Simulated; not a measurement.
CrSe₂: single-point calculation

- system: CrSe₂ (P-3m1, 6 atoms in the cell)
- method: DFT PBE+U+D3(BJ), scalar-relativistic, plane waves, PAW, Ueff = 3.7 eV on Cr d, spin-polarised

The structure derives from a Materials Project entry. Figures and captions count atoms from 1; the log counts them from 0 in places.

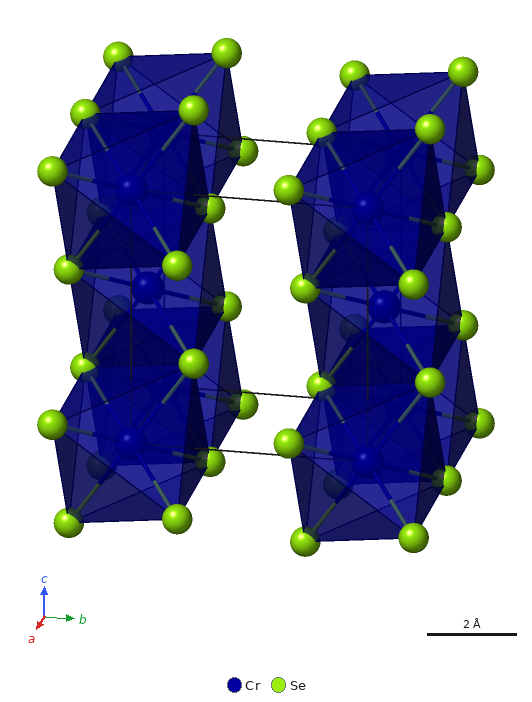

The structure as given in the input (polyhedral view of the cell of the calculation, seen at an oblique angle; polyhedra are completed across the faces of the cell).

### Input
```yaml
crystal:
  lattice:
    - [-3.5704506676, 0.0, 0.0]
    - [0.0, 0.0, -5.4779894837]
    - [0.0, -6.1842019622, 0.0]
  atoms:
    - { symbol: Cr, position: [0.0, 0.0, 0.0], spin: 2.0 }
    - { symbol: Se, position: [-0.5, -0.7360315441, -0.1666666667] }
    - { symbol: Se, position: [0.0, -0.2639684559, -0.3333333333] }
    - { symbol: Cr, position: [0.5, 0.0, 0.5], spin: 2.0 }
    - { symbol: Se, position: [0.0, -0.7360315441, 0.3333333333] }
    - { symbol: Se, position: [0.5, -0.2639684559, 0.1666666667] }
basis:
  ecutwfc: 420
  ecutrho_ratio: 4
kpoints:
  mp_grid: { grid: [6, 4, 4] }
hamiltonian:
  xc: pbe
  hubbard: { sites: [{ species: Cr, l: d, u_eff: 3.7 }] }
  dispersion: d3bj
scf:
  occupations: { method: gaussian, width: 0.05 }
  lower_state_search: "off"
output:
  forces: true
  stress: true
  eigenvalues: true
  populations: true
  hubbard: { sites: [{ species: Cr, l: d }] }
magnetization:
  spin_polarized: true
checkpoint:
  read: start.run
  write: ck
  compress: false
  write_wavefunctions: false
  write_every: 100000
```

Command:
```bash
dft run input.yaml --threads 4 --pin off --max-ram 10240MiB --backend cpu --events-out ev --progress --plain --runs-dir out
```

### The program's output
```
Cr: projections on atomic orbitals take those of the free atom [Ne] 3s2 3p6 3d5 4s1, of charge +0.00 (hamiltonian.pseudopotentials.projection_atoms); the dataset's partial waves leave at most 7.0e-7 of an orbital's norm unspanned inside its sphere
Se: projections on atomic orbitals take those of the free atom [Ar] 3d10 4s2 4p4, of charge +0.00 (hamiltonian.pseudopotentials.projection_atoms); the dataset's partial waves leave at most 2.3e-6 of an orbital's norm unspanned inside its sphere
Engine: dft, x86_64-unknown-linux-gnu
Pseudopotentials: kind: paw
Pseudopotential: Cr, paw, valence charge 14, recommended cutoff 420 eV (normal), Cr.paw
Pseudopotential: Se, paw, valence charge 16, recommended cutoff 420 eV (normal), Se.paw
Functional definition: PBE
  parameter kappa = 0.804
  parameter beta = 0.06672455060314922
  exchange = pbe_x(kappa = kappa, mu = beta*pi^2/3)
  correlation = pbe_c(beta = beta)
Crystal: 6 atoms, lattice volume = 120.956 Å³
Basis set: ecut = 420 eV, 2321 PW (Γ), exchange–correlation on 48×80×90 points (8 copies of the dense FFT grid, shifted against one another)
Bands: 58, of which v1, the nominal top of the filled ones, is band 46 counted from 1 (45 counted from 0)
Symmetry: 8 space group operations
Space group: P-3m1 (ITA 164), of the structure as read, at distance tolerance 4.9e-5 Å
Magnetic group: BNS 164.85 (UNI 1315), of the structure as read, at distance tolerance 4.9e-5 Å
k-points: 40 of 96
Non-local potential: Cr, projectors of the file, l = 0: 3, l = 1: 2, l = 2: 3, l = 3: 1
Non-local potential: Se, projectors of the file, l = 0: 2, l = 1: 2, l = 2: 3, l = 3: 1
PAW form: soft (Blöchl's): semilocal exchange-correlation on the pseudo side does not see the compensation charge
PAW one-centre angular grid: Cr, 590 points (default); XC on 64 Gauss nodes
PAW one-centre angular grid: Se, 590 points (default); XC on 64 Gauss nodes
Initial density: read from a saved state, or passed on in memory by an earlier SCF of this step, an earlier step, the calling program or the single point that the run made first
Starting moments: Σ|m| = 4 μB on 2 of 6 sites; this step starts from the density that it was given
Initial wavefunctions: pseudopotential atomic-orbital guess
Functional: x = pbe(κ = 0.804, μ = 0.2195149727645171), c = pbe(β = 0.06672455060314922)
iter 1 solved again at ethr=4.01e-6 eV; its pass at ethr=3.10e-3 eV (dr2=3.69e-3 eV) is discarded
SCF iter   1: F=—  HF=-28632.319102 eV  |F-HF|=—  |Δ(HF+E_count)|=         —  Δρ=1.74e-3 (↑1.21e-3 ↓1.74e-3)  dr2=3.80e-3  dr2_m=1.48e-3  M=5.156 μB ∫|m|=8.497 μB  β_m=0.30  ethr=4.01e-6  ⟨swp⟩=2.1  Hψ=23141  notcnv=0
preconditioner: auto → Kerker (q_TF=auto, 2.607 Å⁻¹)  [metal: Δε(μ)=0.006 eV  Ē_g=9.284 eV  σ=0.050 eV  W_gap=0.07  n_scr=38 (ndim 8)  ℏωp=20.3 eV  f_vac=0.019  D(μ)=2.91/eV (n_scr^D=16)]
spin=Collinear: Kerker preconditioning applied to the charge; magnetization (m = ρ↑ − ρ↓) channel mixes plain (no charge-response kernel on spin).
SCF iter   2: F=—  HF=-28632.319385 eV  |F-HF|=—  |Δ(HF+E_count)|=   2.83e-4  Δρ=1.33e-3 (↑8.81e-4 ↓1.33e-3)  dr2=2.19e-3  dr2_m=8.49e-4  M=5.164 μB ∫|m|=8.489 μB  β_m=0.65  ethr=4.01e-6  ⟨swp⟩=1.0  Hψ=4640  notcnv=0
SCF iter   3: F=—  HF=-28632.319937 eV  |F-HF|=—  |Δ(HF+E_count)|=   5.52e-4  Δρ=4.30e-4 (↑4.30e-4 ↓2.37e-4)  dr2=4.40e-4  dr2_m=4.09e-5  M=5.190 μB ∫|m|=8.471 μB  β_m=0.55  ethr=2.39e-6  ⟨swp⟩=2.0  Hψ=5873  notcnv=0
SCF iter   4: F=—  HF=-28632.319885 eV  |F-HF|=—  |Δ(HF+E_count)|=   5.21e-5  Δρ=1.23e-4 (↑1.23e-4 ↓8.31e-5)  dr2=3.19e-5  dr2_m=4.67e-6  M=5.190 μB ∫|m|=8.464 μB  β_m=0.77  ethr=4.78e-7  ⟨swp⟩=2.0  Hψ=5484  notcnv=0
SCF iter   5: F=—  HF=-28632.319901 eV  |F-HF|=—  |Δ(HF+E_count)|=   1.62e-5  Δρ=2.96e-5 (↑2.96e-5 ↓2.91e-5)  dr2=3.32e-6  dr2_m=2.92e-7  M=5.191 μB ∫|m|=8.461 μB  β_m=0.89  ethr=3.46e-8  ⟨swp⟩=2.0  Hψ=6009  notcnv=0
SCF iter   6: F=—  HF=-28632.319903 eV  |F-HF|=—  |Δ(HF+E_count)|=   1.89e-6  Δρ=8.87e-6 (↑8.87e-6 ↓8.63e-6)  dr2=1.98e-7  dr2_m=4.43e-8  M=5.191 μB ∫|m|=8.460 μB  β_m=0.94  ethr=3.61e-9  ⟨swp⟩=2.5  Hψ=7254  notcnv=0
SCF iter   7: F=—  HF=-28632.319904 eV  |F-HF|=—  |Δ(HF+E_count)|=   2.60e-7  Δρ=6.35e-6 (↑6.35e-6 ↓2.79e-6)  dr2=4.47e-8  dr2_m=1.48e-8  M=5.191 μB ∫|m|=8.460 μB  β_m=0.83  ethr=1.09e-10  ⟨swp⟩=4.2  Hψ=15766  notcnv=0
SCF iter   8: F=-28632.319904 eV  HF=-28632.319904 eV  |F-HF|=8.25e-9  |Δ(HF+E_count)|=   1.62e-8  Δρ=3.12e-6 (↑3.12e-6 ↓8.77e-7)  dr2=1.46e-8  dr2_m=2.58e-9  M=5.191 μB ∫|m|=8.460 μB  ethr=4.86e-11  ⟨swp⟩=4.2  Hψ=14035  notcnv=0
WARN: dispersion: an atom stands within reach of a switch of its C6 between two reference coordination numbers of its element: through that C6 alone, e_disp changes by 0.025 eV or more while the distances to its neighbours run over a stretch of 0.05 Å that contains this geometry (sites counted from 0 in the run's list of atoms or, in a supercell that it derives, in that cell's: here a list of 6) — site 0 (Cr): coordination number 6.001 (about 5.80 to 6.20 with every neighbour 0.05 Å farther or nearer), switch near 6.223 between the references 1.827 (weight 1.00) and 10.619 (weight 0.00), e_disp changing by some 0.05 eV; site 3 (Cr): coordination number 6.001 (about 5.80 to 6.20 with every neighbour 0.05 Å farther or nearer), switch near 6.223 between the references 1.827 (weight 1.00) and 10.619 (weight 0.00), e_disp changing by some 0.05 eV; some 0.10 eV in sum. This is how the published method behaves, and the energy and the forces stay consistent. Where you compare this geometry's total energy with another's, compare their components.e_disp too, and, where the geometries are yours to choose, keep both on one side of the switch, which a site's coordination number tells: a relaxation that ends in reach of it can search the other side under relax.adjacent_minimum: search, except where no move that the cell, the constraints and the symmetry allow carries the atom there
SCF 1 converged in 8 iterations: F = -28632.319904 eV  dr2 = 1.46e-8
  greatest PAW one-centre occupation: 1.000 electrons in one spin orbital (limit 2), on the Cr atom at site 3 (counted from 0), in its partial waves of l = 0
```

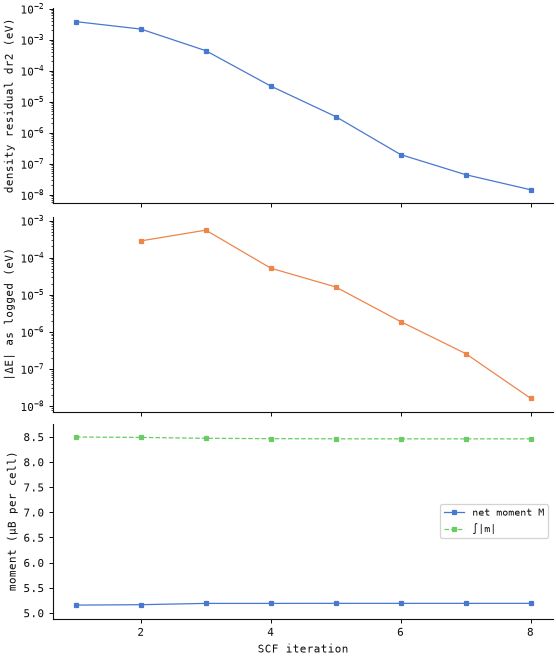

Convergence of the self-consistent field: density residual dr2, size of the energy change and magnetic moment against the SCF iteration. The residual falls at every step. The net moment stays at 5.2 μB per cell.

```
SCF converged after 8 iterations
Magnetization: 5.1914 μB (48.5957 up, 43.4043 down)
Absolute magnetization: 8.3847 μB (∫|ρ↑−ρ↓|, with the PAW one-centre terms)
Spin contamination: 1.0525 ħ² per cell (⟨S²⟩ above its minimum at these occupations)
Per-site moments (μB) at R_I (Å): [(3.06382535828275, 1.0386759958973977), (-0.28889303291281776, 1.038675995897398), (-0.2888930329128177, 1.0386759958973977), (3.06382535828275, 1.0386759958973977), (-0.28889303291281765, 1.0386759958973977), (-0.2888930329128179, 1.0386759958973977)]
Free energy (F): -28632.319904 eV
Harris-Foulkes:  -28632.319904 eV  (|F-HF|=8.25e-9)
Internal energy: -28632.316344 eV  (E = F + TS)
E sigma→0 (E₀):  -28632.318124 eV
Entropy (-TS):   -0.003559 eV (-0.593 meV/atom)
Fermi energy:    9.897487 eV
--- Per-component energies (eV) ---
  E_band       = -1924.318941
  E_kinetic    = 1157.652958
  E_local      = -12565.172963  (includes V_loc(G=0)·N_el)
  E_nonlocal   = -2215.728070
  E_hartree    = 6033.626934
  E_xc         = -694.197433
  E_vxc        = -746.270557  (∫ρ·V_xc dr)
  E_hubbard    = 4.142889  (on-site DFT+U / exact-exchange correction)
  E_vhub       = -9.593345  (the Hubbard potential's part of the band-sum identity)
  E_paw        = -10042.098414  (= ΣΔE_a)
  E_vpaw       = 387.535163  (= ΣTr[D̂ρ^β])
  E_aug_tail   = -0.001661  (compensation charges beyond the density's cutoff)
  E_ewald      = -10307.795972
  E_disp       = -2.744612  (pairwise vdW)
  E_smearing   = -0.003559  (= −TS)
  E_closure    = 0.000000  (closes the sum)
  Σ components = -28632.319904   (vs F -28632.319904, Δ=0.00e0)
--- Forces (eV/Å), atoms counted from 1 ---
  atom   1  Cr     0.00000000     0.00000000     0.00000000
  atom   2  Se    -0.00000000     0.01332599    -0.00065167
  atom   3  Se     0.00000000    -0.01332599     0.00065167
  atom   4  Cr     0.00000000    -0.00000000     0.00000000
  atom   5  Se    -0.00000000     0.01332599    -0.00065167
  atom   6  Se     0.00000000    -0.01332599     0.00065167
  max |Σ_I F_I| component: 3.47e-18 eV/Å
--- Stress (GPa, compression-positive) ---
        0.305655       0.000000       0.000000
        0.000000       0.042406       0.062568
        0.000000       0.062571      -0.104769
  P = ⅓ Tr σ = 0.0811 GPa (0.811 kbar)
--- Band table (eV; the first three rows and the last of 80) ---
  k-point 0 ↑: bands = ["-62.3305", "-62.3297", "-37.1311", "-37.1302", "-37.1301", "-37.1296", "-37.1292", "-37.1292", "-37.1284", "-37.1271", "-37.1266", "-37.1265", "-37.1261", "-37.1260", "-37.1188", "-37.1186", "-37.1184", "-37.1183", "-37.1173", "-37.1172", "-37.1160", "-37.1156", "-33.7098", "-33.7072", "-33.7017", "-33.6860", "-33.6812", "-33.6807", "-3.8285", "-2.1410", "-1.8437", "-1.7806", "4.2246", "4.5655", "6.2021", "6.5703", "6.5834", "6.8079", "7.0857", "7.3862", "7.8178", "7.8283", "8.0392", "8.0972", "8.1268", "8.5739", "8.7608", "10.9202", "10.9264", "11.5669", "11.7976", "12.4519", "12.4557", "12.9557", "15.5408", "16.2813", "16.3201", "16.7920"]
  k-point 1 ↑: bands = ["-62.3301", "-62.3296", "-37.1309", "-37.1307", "-37.1306", "-37.1297", "-37.1290", "-37.1288", "-37.1279", "-37.1269", "-37.1267", "-37.1265", "-37.1262", "-37.1261", "-37.1188", "-37.1187", "-37.1184", "-37.1183", "-37.1172", "-37.1169", "-37.1162", "-37.1158", "-33.7090", "-33.7063", "-33.7001", "-33.6852", "-33.6847", "-33.6815", "-3.6615", "-2.5804", "-1.7462", "-1.6886", "4.4461", "5.0048", "5.8461", "6.3807", "6.6908", "6.7934", "7.1685", "7.4762", "7.5895", "7.6993", "7.7406", "8.0152", "8.3454", "9.1192", "9.1286", "9.9486", "10.6070", "10.9737", "12.0885", "12.4815", "12.5608", "12.9050", "16.3676", "16.5285", "17.1826", "17.2596"]
  k-point 2 ↑: bands = ["-62.3296", "-62.3296", "-37.1309", "-37.1309", "-37.1304", "-37.1304", "-37.1286", "-37.1286", "-37.1272", "-37.1272", "-37.1265", "-37.1265", "-37.1263", "-37.1263", "-37.1188", "-37.1188", "-37.1183", "-37.1183", "-37.1167", "-37.1167", "-37.1163", "-37.1163", "-33.7073", "-33.7073", "-33.6929", "-33.6929", "-33.6834", "-33.6834", "-3.2005", "-3.2005", "-1.6777", "-1.6777", "5.0569", "5.0569", "5.8533", "5.8533", "7.0284", "7.0284", "7.1915", "7.1915", "7.4451", "7.4451", "7.8016", "7.8016", "8.8659", "8.8659", "9.8898", "9.8898", "9.8995", "9.8995", "12.4890", "12.4890", "12.7583", "12.7583", "16.7236", "16.7236", "17.9679", "17.9679"]
  k-point 39 ↓: bands = ["-59.0350", "-59.0350", "-37.1844", "-37.1844", "-37.1829", "-37.1829", "-37.1821", "-37.1821", "-37.1818", "-37.1818", "-37.1786", "-37.1786", "-37.1782", "-37.1782", "-37.1759", "-37.1759", "-37.1756", "-37.1756", "-37.1744", "-37.1744", "-37.1739", "-37.1739", "-30.4844", "-30.4844", "-30.4520", "-30.4520", "-30.4330", "-30.4330", "-2.3072", "-2.3072", "-2.1564", "-2.1564", "5.0846", "5.0846", "5.3024", "5.3024", "8.1894", "8.1894", "8.4310", "8.4310", "9.0906", "9.0906", "9.4459", "9.4459", "12.9409", "12.9409", "13.8025", "13.8025", "14.4408", "14.4408", "14.7419", "14.7419", "15.0428", "15.0428", "15.8207", "15.8207", "16.7136", "16.7136"]
Occupation matrices written to [file]
--- Löwdin populations: 6 sites ---
  site symbol       q [e]    m [muB]
     0     Cr     13.3524     3.4847
     1     Se     16.2471    -0.4575
     2     Se     16.2471    -0.4575
     3     Cr     13.3524     3.4847
     4     Se     16.2471    -0.4575
     5     Se     16.2471    -0.4575
  spilling = 0.003336 (of n_electrons = 92.000000)
--- Occupation matrices: 2 shells (run DFT+U table (all-electron-ortho-atomic); ε = 3.70e-3) ---
  Cr0 d_3D: site group D3d (-3m); on the run's cell C2h (2/m)
  Cr0 d_3D up     Tr n = 4.1297  λ = 0.608 0.612 0.967 0.970 0.972  [yz 0.69 (Eg 1.00) Eg(1.00)/Ag(1.00) | xz 0.70 (Eg 1.00) Eg(1.00)/Bg(1.00) | 3× z2 0.33 (T2g 1.00) Eg(0.67)/Ag(0.67)]
  Cr0 d_3D dn     Tr n = 0.7025  λ = 0.059 0.061 0.061 0.259 0.262  [3× z2 0.33 (T2g 1.00) Eg(0.67)/Ag(0.67) | 2× yz 0.33 (Eg 1.00) Eg(1.00)/Ag(0.50)]
  Cr3 d_3D: site group D3d (-3m); on the run's cell C2h (2/m)
  Cr3 d_3D up     Tr n = 4.1297  λ = 0.608 0.612 0.967 0.970 0.972  [yz 0.69 (Eg 1.00) Eg(1.00)/Ag(1.00) | xz 0.70 (Eg 1.00) Eg(1.00)/Bg(1.00) | 3× z2 0.33 (T2g 1.00) Eg(0.67)/Ag(0.67)]
  Cr3 d_3D dn     Tr n = 0.7025  λ = 0.059 0.061 0.061 0.259 0.262  [3× z2 0.33 (T2g 1.00) Eg(0.67)/Ag(0.67) | 2× yz 0.33 (Eg 1.00) Eg(1.00)/Ag(0.50)]
  Tr n, λ and their labels are of the run-group-symmetrised matrices; stabiliser: 8 of 16 elements of G0×{1,Θ} (closed), max defect 9.3e-16 at τ = 7.8e-4
```

### File populations.tsv
```
# site	symbol	l	j	q_up	q_dn
# orbitals = lowdin
# n_electrons = 92.000000
# spilling = 0.003336
# projection_atom_Cr: [Ne] 3s2 3p6 3d5 4s1
# projection_atom_Se: [Ar] 3d10 4s2 4p4
0	Cr	0_3S	-	0.997007	0.997352
0	Cr	0_4S	-	0.295344	0.236914
0	Cr	1_3P	-	2.997131	2.998455
0	Cr	2_3D	-	4.129052	0.701123
1	Se	0_4S	-	0.928437	0.926933
1	Se	1_4P	-	1.966395	2.425413
1	Se	2_3D	-	4.999971	4.999925
2	Se	0_4S	-	0.928437	0.926933
2	Se	1_4P	-	1.966395	2.425413
2	Se	2_3D	-	4.999971	4.999925
3	Cr	0_3S	-	0.997007	0.997352
3	Cr	0_4S	-	0.295344	0.236914
3	Cr	1_3P	-	2.997131	2.998455
3	Cr	2_3D	-	4.129052	0.701123
4	Se	0_4S	-	0.928437	0.926933
4	Se	1_4P	-	1.966395	2.425413
4	Se	2_3D	-	4.999971	4.999925
5	Se	0_4S	-	0.928437	0.926933
5	Se	1_4P	-	1.966395	2.425413
5	Se	2_3D	-	4.999971	4.999925
```

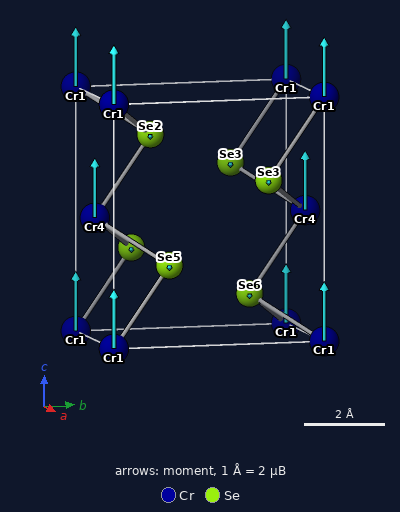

Magnetic moments of the sites as teal arrows (ball-and-stick view of the cell of the calculation, seen slightly off an axis; atoms are numbered from 1 in the order of the input); small moments hardly show. The run is collinear, so the axis drawn is arbitrary. Site moments: Cr1, Cr4 (3.06 μB); all 4 Se atoms (−0.29 μB). They are counted near the atoms and needn't add up to the moment of the cell.

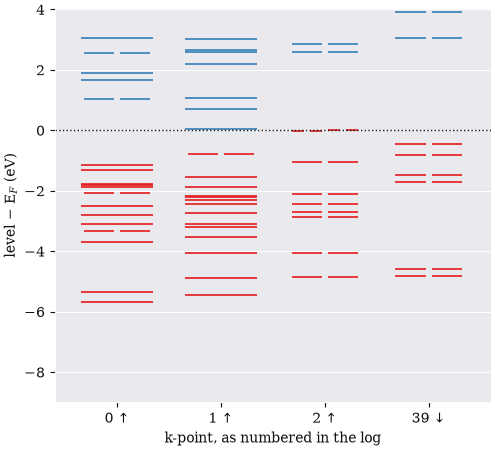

Kohn–Sham levels near the Fermi level (dotted) at the few k-points that the log prints; levels within 0.02 eV of each other stand side by side. The system is metallic on the full mesh.

### Summary

- outcome: converged
- space group (tolerance 0.01 Å): P-3m1 (164)
- electrons treated: 92
- free energy: −28632.3199 eV
- Fermi energy: 9.897 eV
- gap on the k-point mesh: none (metallic)
- net moment of the cell: 5.19 μB
- integrated absolute moment: 8.38 μB
- pressure: 0.08 GPa
- largest force (length of the vector): 0.013 eV/Å
- hardware: 4 threads of Intel Xeon @ 2.70GHz, 189 GiB of memory available, shared host
- wall time: 16 s (CPU time 56 s)
- peak memory: 0.91 GiB
